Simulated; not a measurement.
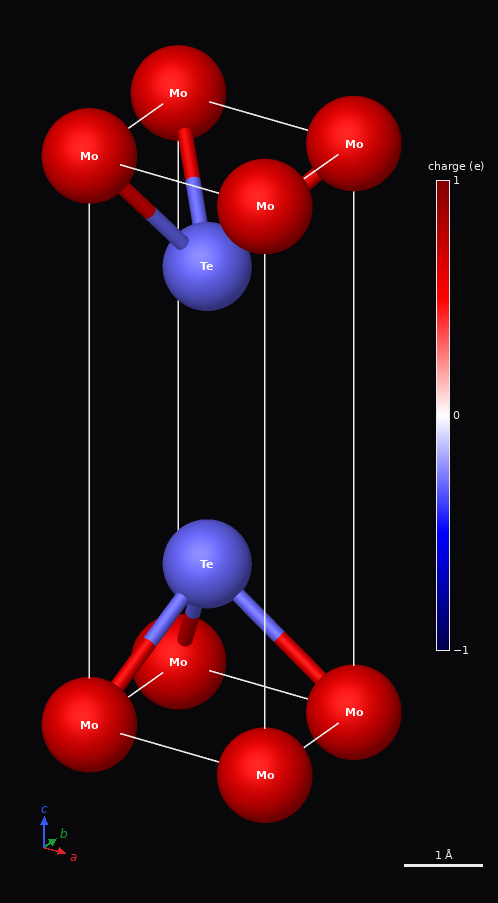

Structure drawing (ball-and-stick), viewed slightly off an axis. Atoms at the boundary of the simulation cell (the box) are drawn once for each face, edge or corner they touch. The atoms of this Te2Mo cell are coloured by their Bader charge.

Level of theory: DFT PBE+D3(BJ), scalar-relativistic, plane waves, PAW. Settings were a kinetic-energy cutoff of 420 eV, a 9×9×4 mesh of k-points, Gaussian smearing of 0.02 eV, no spin polarisation.

Question: Summarise the charge transfer.

Answer: Most positive: Mo; most negative: Te. Charges: about Te -0.3 e; Mo +0.6 e.

The cell started as a structure listed in the Materials Project. Earlier steps of the study may have refined or changed the cell and positions. It was run through an electronic-structure code as a DFT input.

Time and hardware: the PBE+D3(BJ) single point behind this (3 atoms in its input) needed 57 s of wall time on one thread of Arm Neoverse V2. The host was shared, and the program was a development build.
